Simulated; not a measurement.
## Single-point calculation, with input and output: HfS₂ (part 2 of 3)

HfS₂ (slab, 6 atoms in the cell); DFT, PBEsol, plane waves, PAW, spin-polarised; cutoff 420 eV, 9×9×1 k-mesh, Gaussian smearing of 0.05 eV, collinear spins. The structure derives from a Materials Project entry. Some settings of this run were made unusual or wrong on purpose.

Geometry of the input (Å; fractional positions):
```
3.5923  0.0000  0.0000
-1.7961  3.1110  0.0000
0.0000  0.0000  23.8457
S  0.6667  0.3333  0.3145
Hf 0.0000  0.0000  0.3753
S  0.3333  0.6667  0.4361
S  0.6667  0.3333  0.5639
Hf 0.0000  0.0000  0.6247
S  0.3333  0.6667  0.6855
```

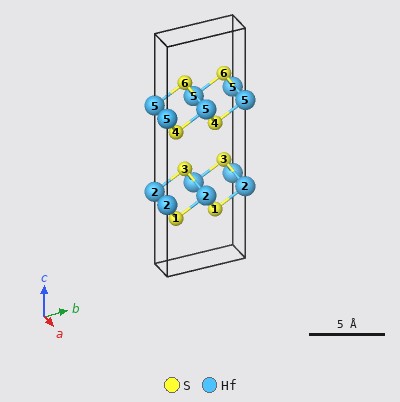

The structure (ball-and-stick view of the 1 × 2 repeat of the cell, with the vacuum cut short, seen slightly off an axis; atoms are numbered from 1 in the order of the input).

**The program's output, continued**
```
SCF iter   1: F=—  HF=-34744.476526 eV  |F-HF|=—  |Δ(HF+E_count)|=         —  Δρ=2.17e-2 (↑1.72e-2 ↓2.17e-2)  dr2=4.91e0  dr2_m=3.06e-1  M=0.000 μB ∫|m|=0.193 μB  β_m=0.01  ethr=3.10e-3  p=0.000 e·Å  D=7.30e-14 V/Å  ΔV_dip=-0.00 eV  dr2_dipole=3.19e-8  V_vac-E_F(+/−)=6.35/6.35 eV  ⟨swp⟩=7.6  Hψ=4771  notcnv=0  defer=4
Mixer restart at iter 1: flushing history
efield: sawtooth ramp at fractional position 0.9800 (placed from the atoms, in the widest stretch of the axis that holds none; the zero of the levels goes with the place), width 0.0400; the density the first Hamiltonian is built on has a dipole p = 0.000 e·Å; the dipole correction subtracts the counter field D = 7.30e-14 V/Å, which shifts the + side's vacuum level by -0.00 eV against the − side's; the planar-averaged density in the ramp window peaks in size at 4.6e-8 e/Å³
preconditioner: auto → Resta (q_TF=auto, 2.214 Å⁻¹)  ε∞=3.3  [insulator: Δε(μ)=1.102 eV  Ē_g=11.684 eV  σ=0.050 eV  W_gap=1.00  n_scr=58 (ndim 1)  ℏωp=17.6 eV  f_vac=0.499  D(μ)=0.00/eV (n_scr^D=0)  ε∞_Penn≈3.3  vacuum switching on, ρ_ref=9.9e-3 e/Å³]
spin=Collinear: Resta preconditioning applied to the charge; magnetization (m = ρ↑ − ρ↓) channel mixes plain (no charge-response kernel on spin).
SCF iter   2: F=—  HF=-34744.489341 eV  |F-HF|=—  |Δ(HF+E_count)|=   1.28e-2  Δρ=2.16e-2 (↑1.72e-2 ↓2.16e-2)  dr2=4.87e0  dr2_m=3.03e-1  M=0.000 μB ∫|m|=0.192 μB  β_m=0.01  ethr=3.10e-3  p=-0.000 e·Å  D=-3.60e-7 V/Å  ΔV_dip=0.00 eV  dr2_dipole=2.32e-10  V_vac-E_F(+/−)=6.34/6.34 eV  ⟨swp⟩=1.0  Hψ=1320  notcnv=0  defer=4
SCF iter   3: F=—  HF=-34744.486589 eV  |F-HF|=—  |Δ(HF+E_count)|=   2.75e-3  Δρ=2.15e-2 (↑1.71e-2 ↓2.15e-2)  dr2=4.79e0  dr2_m=3.00e-1  M=0.000 μB ∫|m|=0.192 μB  β_m=0.01  ethr=3.10e-3  p=-0.000 e·Å  D=-4.08e-7 V/Å  ΔV_dip=0.00 eV  dr2_dipole=1.17e-12  V_vac-E_F(+/−)=6.33/6.33 eV  ⟨swp⟩=1.0  Hψ=1128  notcnv=0  defer=4
SCF iter   4: F=—  HF=-34744.481385 eV  |F-HF|=—  |Δ(HF+E_count)|=   5.20e-3  Δρ=2.14e-2 (↑1.70e-2 ↓2.14e-2)  dr2=4.72e0  dr2_m=2.97e-1  M=0.000 μB ∫|m|=0.191 μB  β_m=0.01  ethr=3.10e-3  p=-0.000 e·Å  D=-4.27e-7 V/Å  ΔV_dip=0.00 eV  dr2_dipole=2.85e-12  V_vac-E_F(+/−)=6.32/6.32 eV  ⟨swp⟩=1.0  Hψ=1128  notcnv=0  defer=4
SCF iter   5: F=—  HF=-34744.476622 eV  |F-HF|=—  |Δ(HF+E_count)|=   4.76e-3  Δρ=2.13e-2 (↑1.69e-2 ↓2.13e-2)  dr2=4.64e0  dr2_m=2.94e-1  M=0.000 μB ∫|m|=0.191 μB  β_m=0.01  ethr=3.10e-3  p=-0.000 e·Å  D=-4.67e-7 V/Å  ΔV_dip=0.00 eV  dr2_dipole=4.13e-12  V_vac-E_F(+/−)=6.31/6.31 eV  ⟨swp⟩=1.0  Hψ=1128  notcnv=0  defer=4
SCF iter   6: F=—  HF=-34744.471690 eV  |F-HF|=—  |Δ(HF+E_count)|=   4.93e-3  Δρ=2.12e-2 (↑1.68e-2 ↓2.12e-2)  dr2=4.56e0  dr2_m=2.91e-1  M=0.000 μB ∫|m|=0.190 μB  β_m=0.01  ethr=3.10e-3  p=-0.000 e·Å  D=-5.22e-7 V/Å  ΔV_dip=0.00 eV  dr2_dipole=2.15e-10  V_vac-E_F(+/−)=6.31/6.31 eV  ⟨swp⟩=1.0  Hψ=1128  notcnv=0  defer=4
SCF iter   7: F=—  HF=-34744.467367 eV  |F-HF|=—  |Δ(HF+E_count)|=   4.32e-3  Δρ=2.11e-2 (↑1.66e-2 ↓2.11e-2)  dr2=4.48e0  dr2_m=2.89e-1  M=0.000 μB ∫|m|=0.189 μB  β_m=0.01  ethr=3.10e-3  p=-0.000 e·Å  D=-6.49e-7 V/Å  ΔV_dip=0.00 eV  dr2_dipole=5.50e-10  V_vac-E_F(+/−)=6.30/6.30 eV  ⟨swp⟩=1.0  Hψ=1129  notcnv=0  defer=4
SCF iter   8: F=—  HF=-34744.462607 eV  |F-HF|=—  |Δ(HF+E_count)|=   4.76e-3  Δρ=2.10e-2 (↑1.65e-2 ↓2.10e-2)  dr2=4.40e0  dr2_m=2.86e-1  M=0.000 μB ∫|m|=0.189 μB  β_m=0.01  ethr=3.10e-3  p=-0.000 e·Å  D=-8.05e-7 V/Å  ΔV_dip=0.00 eV  dr2_dipole=8.96e-10  V_vac-E_F(+/−)=6.29/6.29 eV  ⟨swp⟩=1.1  Hψ=1140  notcnv=0  defer=4
SCF iter   9: F=—  HF=-34744.458271 eV  |F-HF|=—  |Δ(HF+E_count)|=   4.34e-3  Δρ=2.08e-2 (↑1.64e-2 ↓2.08e-2)  dr2=4.33e0  dr2_m=2.83e-1  M=0.000 μB ∫|m|=0.188 μB  β_m=0.01  ethr=3.10e-3  p=-0.000 e·Å  D=-9.54e-7 V/Å  ΔV_dip=0.00 eV  dr2_dipole=1.00e-10  V_vac-E_F(+/−)=6.28/6.28 eV  ⟨swp⟩=1.1  Hψ=1139  notcnv=0  defer=5
SCF iter  10: F=—  HF=-34744.454428 eV  |F-HF|=—  |Δ(HF+E_count)|=   3.84e-3  Δρ=2.07e-2 (↑1.63e-2 ↓2.07e-2)  dr2=4.26e0  dr2_m=2.80e-1  M=0.000 μB ∫|m|=0.187 μB  β_m=0.01  ethr=3.10e-3  p=-0.000 e·Å  D=-9.40e-7 V/Å  ΔV_dip=0.00 eV  dr2_dipole=1.35e-10  V_vac-E_F(+/−)=6.27/6.27 eV  ⟨swp⟩=1.0  Hψ=1128  notcnv=0  defer=6
SCF iter  11: F=—  HF=-34744.451152 eV  |F-HF|=—  |Δ(HF+E_count)|=   3.28e-3  Δρ=2.06e-2 (↑1.62e-2 ↓2.06e-2)  dr2=4.18e0  dr2_m=2.78e-1  M=0.000 μB ∫|m|=0.187 μB  β_m=0.01  ethr=3.10e-3  p=-0.000 e·Å  D=-9.30e-7 V/Å  ΔV_dip=0.00 eV  dr2_dipole=1.45e-10  V_vac-E_F(+/−)=6.26/6.26 eV  ⟨swp⟩=1.0  Hψ=1129  notcnv=0  defer=6
SCF iter  12: F=—  HF=-34744.447783 eV  |F-HF|=—  |Δ(HF+E_count)|=   3.37e-3  Δρ=2.05e-2 (↑1.61e-2 ↓2.05e-2)  dr2=4.11e0  dr2_m=2.75e-1  M=0.000 μB ∫|m|=0.186 μB  β_m=0.01  ethr=3.10e-3  p=-0.000 e·Å  D=-9.22e-7 V/Å  ΔV_dip=0.00 eV  dr2_dipole=2.33e-10  V_vac-E_F(+/−)=6.26/6.26 eV  ⟨swp⟩=1.0  Hψ=1129  notcnv=0  defer=6
SCF iter  13: F=—  HF=-34744.444755 eV  |F-HF|=—  |Δ(HF+E_count)|=   3.03e-3  Δρ=2.04e-2 (↑1.60e-2 ↓2.04e-2)  dr2=4.05e0  dr2_m=2.73e-1  M=0.000 μB ∫|m|=0.185 μB  β_m=0.01  ethr=3.10e-3  p=-0.000 e·Å  D=-9.26e-7 V/Å  ΔV_dip=0.00 eV  dr2_dipole=2.67e-10  V_vac-E_F(+/−)=6.25/6.25 eV  ⟨swp⟩=1.1  Hψ=1131  notcnv=0  defer=6
SCF iter  14: F=—  HF=-34744.441805 eV  |F-HF|=—  |Δ(HF+E_count)|=   2.95e-3  Δρ=2.03e-2 (↑1.59e-2 ↓2.03e-2)  dr2=3.98e0  dr2_m=2.70e-1  M=0.000 μB ∫|m|=0.185 μB  β_m=0.01  ethr=3.10e-3  p=-0.000 e·Å  D=-8.91e-7 V/Å  ΔV_dip=0.00 eV  dr2_dipole=2.92e-10  V_vac-E_F(+/−)=6.24/6.24 eV  ⟨swp⟩=1.0  Hψ=1129  notcnv=0  defer=6
SCF iter  15: F=—  HF=-34744.439303 eV  |F-HF|=—  |Δ(HF+E_count)|=   2.50e-3  Δρ=2.02e-2 (↑1.58e-2 ↓2.02e-2)  dr2=3.91e0  dr2_m=2.67e-1  M=0.000 μB ∫|m|=0.184 μB  β_m=0.01  ethr=3.10e-3  p=-0.000 e·Å  D=-8.55e-7 V/Å  ΔV_dip=0.00 eV  dr2_dipole=1.36e-10  V_vac-E_F(+/−)=6.23/6.23 eV  ⟨swp⟩=1.1  Hψ=1130  notcnv=0  defer=7
SCF iter  16: F=—  HF=-34744.437028 eV  |F-HF|=—  |Δ(HF+E_count)|=   2.28e-3  Δρ=2.01e-2 (↑1.57e-2 ↓2.01e-2)  dr2=3.85e0  dr2_m=2.65e-1  M=0.000 μB ∫|m|=0.183 μB  β_m=0.01  ethr=3.10e-3  p=-0.000 e·Å  D=-8.29e-7 V/Å  ΔV_dip=0.00 eV  dr2_dipole=1.17e-10  V_vac-E_F(+/−)=6.22/6.22 eV  ⟨swp⟩=1.0  Hψ=1128  notcnv=0  defer=7
SCF iter  17: F=—  HF=-34744.435052 eV  |F-HF|=—  |Δ(HF+E_count)|=   1.98e-3  Δρ=2.00e-2 (↑1.56e-2 ↓2.00e-2)  dr2=3.78e0  dr2_m=2.62e-1  M=0.000 μB ∫|m|=0.183 μB  β_m=0.01  ethr=3.10e-3  p=-0.000 e·Å  D=-8.08e-7 V/Å  ΔV_dip=0.00 eV  dr2_dipole=1.41e-10  V_vac-E_F(+/−)=6.22/6.22 eV  ⟨swp⟩=1.0  Hψ=1129  notcnv=0  defer=7
SCF iter  18: F=—  HF=-34744.433195 eV  |F-HF|=—  |Δ(HF+E_count)|=   1.86e-3  Δρ=1.99e-2 (↑1.55e-2 ↓1.99e-2)  dr2=3.72e0  dr2_m=2.60e-1  M=0.000 μB ∫|m|=0.182 μB  β_m=0.01  ethr=3.10e-3  p=-0.000 e·Å  D=-7.80e-7 V/Å  ΔV_dip=0.00 eV  dr2_dipole=1.25e-10  V_vac-E_F(+/−)=6.21/6.21 eV  ⟨swp⟩=1.0  Hψ=1128  notcnv=0  defer=8
SCF iter  19: F=—  HF=-34744.431674 eV  |F-HF|=—  |Δ(HF+E_count)|=   1.52e-3  Δρ=1.98e-2 (↑1.54e-2 ↓1.98e-2)  dr2=3.66e0  dr2_m=2.57e-1  M=0.000 μB ∫|m|=0.181 μB  β_m=0.01  ethr=3.10e-3  p=-0.000 e·Å  D=-7.56e-7 V/Å  ΔV_dip=0.00 eV  dr2_dipole=1.73e-10  V_vac-E_F(+/−)=6.20/6.20 eV  ⟨swp⟩=1.0  Hψ=1129  notcnv=0  defer=8
SCF iter  20: F=—  HF=-34744.430313 eV  |F-HF|=—  |Δ(HF+E_count)|=   1.36e-3  Δρ=1.97e-2 (↑1.53e-2 ↓1.97e-2)  dr2=3.60e0  dr2_m=2.55e-1  M=0.000 μB ∫|m|=0.181 μB  β_m=0.01  ethr=3.10e-3  p=-0.000 e·Å  D=-7.31e-7 V/Å  ΔV_dip=0.00 eV  dr2_dipole=6.83e-11  V_vac-E_F(+/−)=6.20/6.20 eV  ⟨swp⟩=1.0  Hψ=1128  notcnv=0  defer=8
SCF iter  21: F=—  HF=-34744.429348 eV  |F-HF|=—  |Δ(HF+E_count)|=   9.64e-4  Δρ=1.96e-2 (↑1.52e-2 ↓1.96e-2)  dr2=3.54e0  dr2_m=2.53e-1  M=0.000 μB ∫|m|=0.180 μB  β_m=0.01  ethr=3.10e-3  p=-0.000 e·Å  D=-7.18e-7 V/Å  ΔV_dip=0.00 eV  dr2_dipole=2.18e-10  V_vac-E_F(+/−)=6.19/6.19 eV  ⟨swp⟩=1.0  Hψ=1128  notcnv=0  defer=9
SCF iter  22: F=—  HF=-34744.428286 eV  |F-HF|=—  |Δ(HF+E_count)|=   1.06e-3  Δρ=1.95e-2 (↑1.51e-2 ↓1.95e-2)  dr2=3.49e0  dr2_m=2.50e-1  M=0.000 μB ∫|m|=0.179 μB  β_m=0.01  ethr=3.10e-3  p=-0.000 e·Å  D=-6.88e-7 V/Å  ΔV_dip=0.00 eV  dr2_dipole=8.29e-11  V_vac-E_F(+/−)=6.18/6.18 eV  ⟨swp⟩=1.0  Hψ=1128  notcnv=0  defer=11
SCF iter  23: F=—  HF=-34744.427820 eV  |F-HF|=—  |Δ(HF+E_count)|=   4.66e-4  Δρ=1.94e-2 (↑1.50e-2 ↓1.94e-2)  dr2=3.43e0  dr2_m=2.48e-1  M=0.000 μB ∫|m|=0.179 μB  β_m=0.01  ethr=3.10e-3  p=-0.000 e·Å  D=-6.99e-7 V/Å  ΔV_dip=0.00 eV  dr2_dipole=3.87e-10  V_vac-E_F(+/−)=6.17/6.17 eV  ⟨swp⟩=1.0  Hψ=1128  notcnv=0  defer=13
SCF iter  24: F=—  HF=-34744.427221 eV  |F-HF|=—  |Δ(HF+E_count)|=   5.99e-4  Δρ=1.93e-2 (↑1.49e-2 ↓1.93e-2)  dr2=3.38e0  dr2_m=2.45e-1  M=0.000 μB ∫|m|=0.178 μB  β_m=0.01  ethr=3.10e-3  p=-0.000 e·Å  D=-6.37e-7 V/Å  ΔV_dip=0.00 eV  dr2_dipole=1.52e-11  V_vac-E_F(+/−)=6.17/6.17 eV  ⟨swp⟩=1.0  Hψ=1129  notcnv=0  defer=14
SCF iter  25: F=—  HF=-34744.426922 eV  |F-HF|=—  |Δ(HF+E_count)|=   2.99e-4  Δρ=1.92e-2 (↑1.48e-2 ↓1.92e-2)  dr2=3.32e0  dr2_m=2.43e-1  M=0.000 μB ∫|m|=0.177 μB  β_m=0.01  ethr=3.10e-3  p=-0.000 e·Å  D=-6.33e-7 V/Å  ΔV_dip=0.00 eV  dr2_dipole=2.26e-10  V_vac-E_F(+/−)=6.16/6.16 eV  ⟨swp⟩=1.0  Hψ=1137  notcnv=0  defer=15
SCF iter  26: F=—  HF=-34744.426725 eV  |F-HF|=—  |Δ(HF+E_count)|=   1.97e-4  Δρ=1.91e-2 (↑1.47e-2 ↓1.91e-2)  dr2=3.27e0  dr2_m=2.41e-1  M=0.000 μB ∫|m|=0.177 μB  β_m=0.01  ethr=3.10e-3  p=-0.000 e·Å  D=-5.89e-7 V/Å  ΔV_dip=0.00 eV  dr2_dipole=1.20e-10  V_vac-E_F(+/−)=6.15/6.15 eV  ⟨swp⟩=1.1  Hψ=1131  notcnv=0  defer=17
SCF iter  27: F=—  HF=-34744.426217 eV  |F-HF|=—  |Δ(HF+E_count)|=   5.08e-4  Δρ=1.90e-2 (↑1.46e-2 ↓1.90e-2)  dr2=3.22e0  dr2_m=2.39e-1  M=0.000 μB ∫|m|=0.176 μB  β_m=0.01  ethr=3.10e-3  p=-0.000 e·Å  D=-5.56e-7 V/Å  ΔV_dip=0.00 eV  dr2_dipole=2.46e-10  V_vac-E_F(+/−)=6.15/6.15 eV  ⟨swp⟩=1.1  Hψ=1140  notcnv=0  defer=22
SCF iter  28: F=—  HF=-34744.426088 eV  |F-HF|=—  |Δ(HF+E_count)|=   1.29e-4  Δρ=1.89e-2 (↑1.45e-2 ↓1.89e-2)  dr2=3.17e0  dr2_m=2.36e-1  M=0.000 μB ∫|m|=0.176 μB  β_m=0.01  ethr=3.10e-3  p=-0.000 e·Å  D=-5.15e-7 V/Å  ΔV_dip=0.00 eV  dr2_dipole=6.15e-11  V_vac-E_F(+/−)=6.14/6.14 eV  ⟨swp⟩=1.0  Hψ=1143  notcnv=0  defer=25
SCF iter  29: F=—  HF=-34744.426646 eV  |F-HF|=—  |Δ(HF+E_count)|=   5.58e-4  Δρ=1.88e-2 (↑1.44e-2 ↓1.88e-2)  dr2=3.12e0  dr2_m=2.34e-1  M=0.000 μB ∫|m|=0.175 μB  β_m=0.01  ethr=3.10e-3  p=-0.000 e·Å  D=-4.86e-7 V/Å  ΔV_dip=0.00 eV  dr2_dipole=9.61e-11  V_vac-E_F(+/−)=6.14/6.14 eV  ⟨swp⟩=1.0  Hψ=1128  notcnv=0  defer=30
SCF iter  30: F=—  HF=-34744.427241 eV  |F-HF|=—  |Δ(HF+E_count)|=   5.95e-4  Δρ=1.87e-2 (↑1.43e-2 ↓1.87e-2)  dr2=3.07e0  dr2_m=2.32e-1  M=0.000 μB ∫|m|=0.174 μB  β_m=0.01  ethr=3.10e-3  p=-0.000 e·Å  D=-4.44e-7 V/Å  ΔV_dip=0.00 eV  dr2_dipole=2.06e-11  V_vac-E_F(+/−)=6.13/6.13 eV  ⟨swp⟩=1.1  Hψ=1130  notcnv=0  defer=39
SCF iter  31: F=—  HF=-34744.427307 eV  |F-HF|=—  |Δ(HF+E_count)|=   6.56e-5  Δρ=1.86e-2 (↑1.42e-2 ↓1.86e-2)  dr2=3.01e0  dr2_m=2.30e-1  M=0.000 μB ∫|m|=0.174 μB  ethr=1.32e-6  p=-0.000 e·Å  D=-4.05e-7 V/Å  ΔV_dip=0.00 eV  dr2_dipole=2.09e-9  V_vac-E_F(+/−)=6.12/6.12 eV  ⟨swp⟩=9.7  Hψ=6481  notcnv=0
Mixer restart at iter 31: flushing history
iteration 31: the SCF's residuals had fallen too slowly under its mixing. It goes on by minimising its free energy, and can end on another state than longer mixing would; under `scf.algorithm: density_mixing` no SCF does so, but by `scf.convergence.dm_fallback`
SCF iter  32: F=—  HF=-34745.707483 eV  |F-HF|=—  |Δ(HF+E_count)|=    1.28e0  Δρ=1.04e-2 (↑1.04e-2 ↓9.62e-3)  dr2=1.75e0  dr2_m=9.78e-4  M=0.000 μB ∫|m|=0.043 μB  ethr=1.32e-6  p=0.001 e·Å  D=6.22e-4 V/Å  ΔV_dip=-0.01 eV  dr2_dipole=2.77e-5  V_vac-E_F(+/−)=5.10/5.11 eV  ⟨swp⟩=11.0  Hψ=11957  notcnv=0
SCF iter  33: F=—  HF=-34745.144998 eV  |F-HF|=—  |Δ(HF+E_count)|=   5.62e-1  Δρ=1.75e-3 (↑1.75e-3 ↓1.68e-3)  dr2=1.74e-1  dr2_m=9.15e-5  M=0.000 μB ∫|m|=0.014 μB  ethr=1.32e-6  p=0.000 e·Å  D=1.26e-5 V/Å  ΔV_dip=-0.00 eV  dr2_dipole=2.13e-8  V_vac-E_F(+/−)=5.87/5.87 eV  ⟨swp⟩=12.7  Hψ=9123  notcnv=0
SCF iter  34: F=—  HF=-34745.112647 eV  |F-HF|=—  |Δ(HF+E_count)|=   3.24e-2  Δρ=2.76e-4 (↑2.76e-4 ↓2.45e-4)  dr2=1.06e-3  dr2_m=1.30e-5  M=0.000 μB ∫|m|=0.006 μB  ethr=1.32e-6  p=0.000 e·Å  D=8.19e-5 V/Å  ΔV_dip=-0.00 eV  dr2_dipole=3.40e-7  V_vac-E_F(+/−)=5.75/5.76 eV  ⟨swp⟩=9.7  Hψ=7576  notcnv=0
SCF iter  35: F=—  HF=-34745.112218 eV  |F-HF|=—  |Δ(HF+E_count)|=   4.29e-4  Δρ=4.31e-5 (↑3.97e-5 ↓4.31e-5)  dr2=2.10e-5  dr2_m=3.43e-7  M=0.000 μB ∫|m|=0.001 μB  ethr=1.32e-6  p=0.000 e·Å  D=3.43e-5 V/Å  ΔV_dip=-0.00 eV  dr2_dipole=7.28e-8  V_vac-E_F(+/−)=5.76/5.76 eV  ⟨swp⟩=6.6  Hψ=5822  notcnv=0
SCF iter  36: F=—  HF=-34745.112211 eV  |F-HF|=—  |Δ(HF+E_count)|=   6.56e-6  Δρ=7.36e-6 (↑7.36e-6 ↓6.45e-6)  dr2=6.88e-7  dr2_m=8.72e-9  M=0.000 μB ∫|m|=0.000 μB  ethr=2.76e-8  p=0.000 e·Å  D=5.58e-6 V/Å  ΔV_dip=-0.00 eV  dr2_dipole=2.52e-9  V_vac-E_F(+/−)=5.75/5.75 eV  ⟨swp⟩=4.3  Hψ=3957  notcnv=0
```

Cost: of two timed runs behind this (inputs of 6 atoms), the shorter took 15 s of wall time and the longer 3.1 min, on one thread of Arm Neoverse V2. Of these: PBEsol single point, 15 s. Launch command: `dft run input.yaml --threads 1 --pin off --max-ram 2560MiB --backend cpu --events-out ev --progress --plain --runs-dir out`. The hosts were shared, and the program was a development build.
